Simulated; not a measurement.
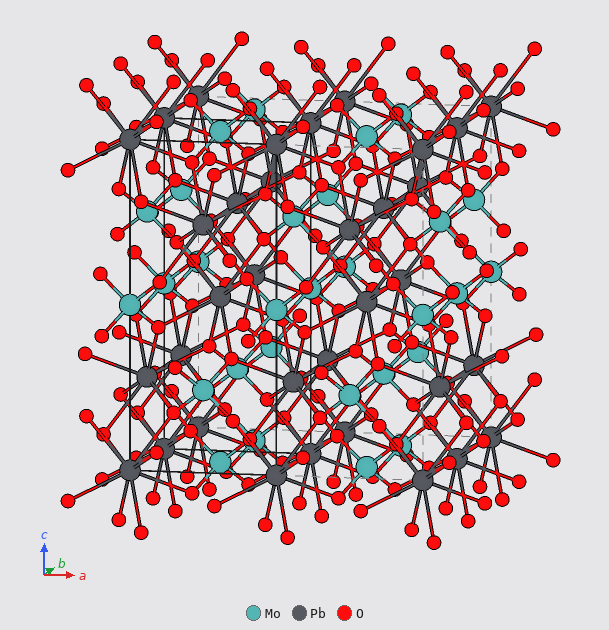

This ball-and-stick model is shown slightly off an axis. One conventional unit cell is drawn solid; the view covers 2×2×1 cells. Some neighbours outside the box are added.

Connected in the drawing: Mo–O up to 2.25 Å, O–Pb up to 2.76 Å (cut-off distances).

The composition is MoPbO$_{4}$.

How is O coordinated?

Answer. Two Pb and one Mo.

What surrounds each Mo atom?

Answer. Each Mo has four O in a tetrahedral arrangement.

How do the bonded atoms link up through the crystal?

Answer. The bonds build a three-dimensional framework.

Provenance: a structure as deposited in the Crystallography Open Database. The geometry was optimised with the program, DFT PBE+D3(BJ), scalar-relativistic, plane waves, PAW.

Time and hardware: the PBE+D3(BJ) cell relaxation behind this (12 atoms in its input) needed 72 s of wall time on 2 threads of Intel Xeon Platinum 8488C (Sapphire Rapids). The host was shared with other jobs. The program was a development build.
